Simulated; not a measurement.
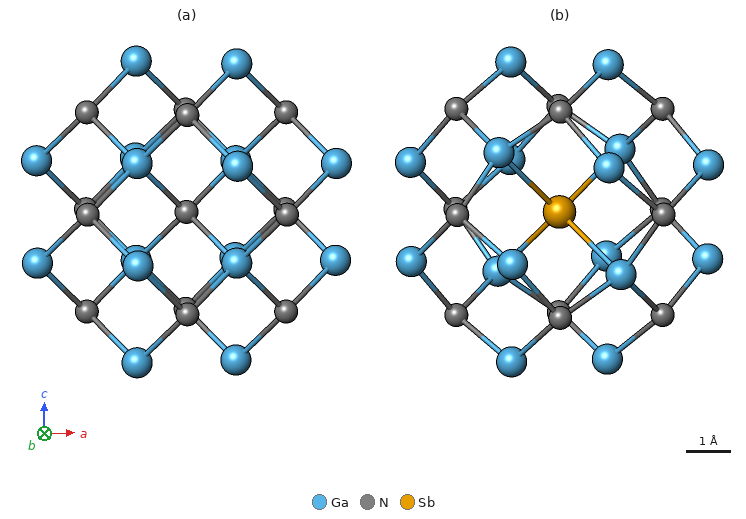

Left: perfect GaN. Right: the same region with one point defect, after relaxing the atoms in a supercell of 32 sites. Style: ball-and-stick. Shown: the atoms within 3.8 Å of one point, from a free direction.

All numbers below come from DFT PBE, scalar-relativistic, plane waves, PAW. Settings: plane-wave cutoff 420 eV; k-point mesh 2 × 2 × 2; occupations gaussian; smearing width 0.01 eV; mesh shifted by (0.5, 0.5, 0.5); collinear spin. The cell is small and the k-mesh coarse, so the numbers are rough. A uniform background neutralises the charged cell. The axes drawn are those of the host's conventional cell.

Q: Which defect is it?

A: A nitrogen atom is replaced by antimony.

The charge state of the cell is −1.

Q: How does the lattice respond?

A: In the host the N atom has 4 Ga at 1.97 Å; the Sb atom ends with 4 Ga at 2.41 Å. Of the host's atoms, a gallium atom moves furthest from its site, by 0.44 Å.

Wall-clock times with 32 atoms in the input, where recorded: PBE single point, 6 s on 4 threads of Arm Neoverse V2; PBE relaxation, 77 s on 4 threads of Arm Neoverse V1. The times give a sense of scale, and aren't a controlled comparison. The machines were shared, and the program was a development build.
